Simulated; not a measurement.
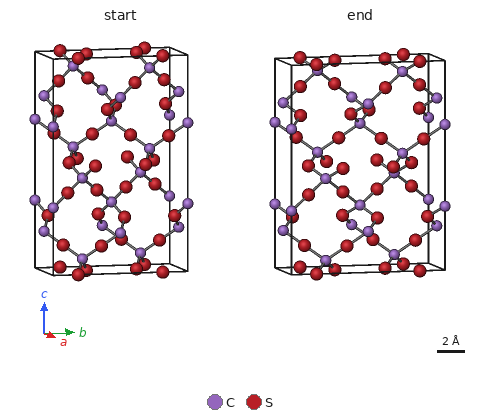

The structure of solid CS2 (a generated structure, set up in Fddd) (coarse preliminary run) before (left) and after (right) a relaxation, at one scale.

The picture is a ball-and-stick view of the conventional cell (4 times the calculation's cell), seen slightly off an axis. Lengths and directions refer to the drawn axes.

Case: O → S, Si → C on all its sites, cell and atoms relaxed.

The calculation used DFT r2SCAN, scalar-relativistic, plane waves, PAW. (plane-wave cutoff 500 eV; k-point mesh 4 × 4 × 4; occupations gaussian; smearing width 0.1 eV; no spin polarisation; cell and atoms relaxed; force threshold 0.05 eV/Å; at most 60 steps)

### Summarise the run.

Over 5 accepted moves (6 points after the start) the energy falls by 376 meV per atom. Largest force component: 3.7 eV/Å at the start, 0.019 eV/Å at the end. The pressure goes from 12.09 to −0.06 GPa. The SCF was repeated once at an unchanged geometry on a basis and grid sized afresh for the cell, which shifted the energy by 0.2 meV per atom at most. The largest moves relative to the cell, 0.27 Å, are those of S atoms. By element the largest moves are S 0.27 Å, C 0.13 Å. Cell: a 5.218 → 4.720 Å (−9.5 %), b 10.441 → 11.908 Å (+14.0 %), c 16.304 → 15.782 Å (−3.2 %). Volume −0.1 %. Some distances before and after: S–S 2.909 → 3.252 Å, C–S 1.774 → 1.947 Å. Bond angles that change, for instance: C–S–C 136.3° → 109.8°, S–C–S 108.7° → 92.0°, S–C–S 109.8° → 122.1°. The space group stays Fddd (No. 70).

Time and hardware: the r2SCAN cell relaxation behind this (12 atoms in its input) took 2.2 min of wall time on 2 threads of AMD EPYC 7R43 (Zen 3), with a peak memory of 1.7 GiB. Command: `dft run input.yaml --threads 2 --pin off --max-ram 5120MiB --backend cpu --events-out ev --progress --plain --runs-dir out`. The host was shared, so the time is rough. The program was a development build.
